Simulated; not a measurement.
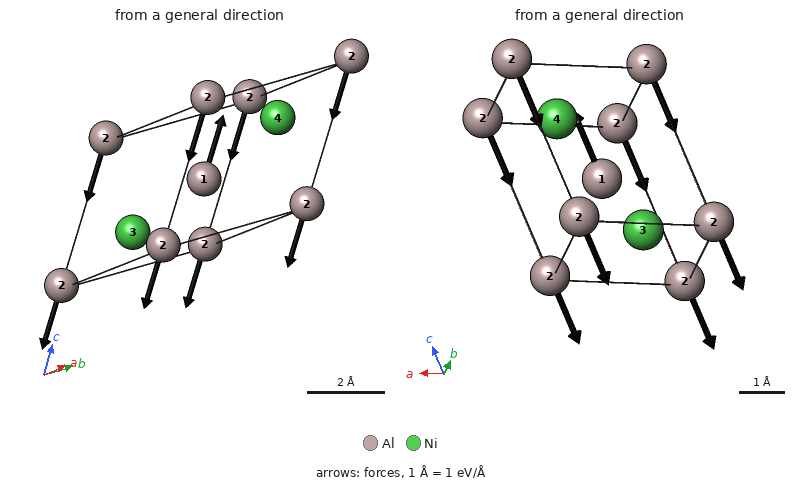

Structure drawing (spheres-only), viewed from two general directions. The frame is the simulation cell; atoms at its boundary are shown with their periodic copies. The arrows are the computed forces on the atoms.

System: AlNi. Calculation details: unnamed code, DFT PBEsol, scalar-relativistic, plane waves, PAW; a plane-wave cutoff of 420 eV, an 18×18×18 k-point grid, Gaussian smearing of 0.15 eV, no spin polarisation (a spin-restricted run, not always the ground state).

**Are the forces small enough to call this converged?**

No. The atoms still feel forces of up to about 1.3 eV/Å, far above a usual threshold of 0.01 to 0.03 eV/Å.

**Which atom has the biggest force on it?**

Al1 and Al2, about 1.3 eV/Å.

The initial geometry was a structure as deposited in the Crystallography Open Database. The cell was then strained or its atoms displaced on purpose. A calculation with the program used it as input.

Run time: the PBEsol single point behind this (4 atoms in its input) took 21 s of wall time on 2 threads of Arm Neoverse V2, with a peak memory of 0.95 GiB. The host was shared, so the time is rough. The program was a development build.
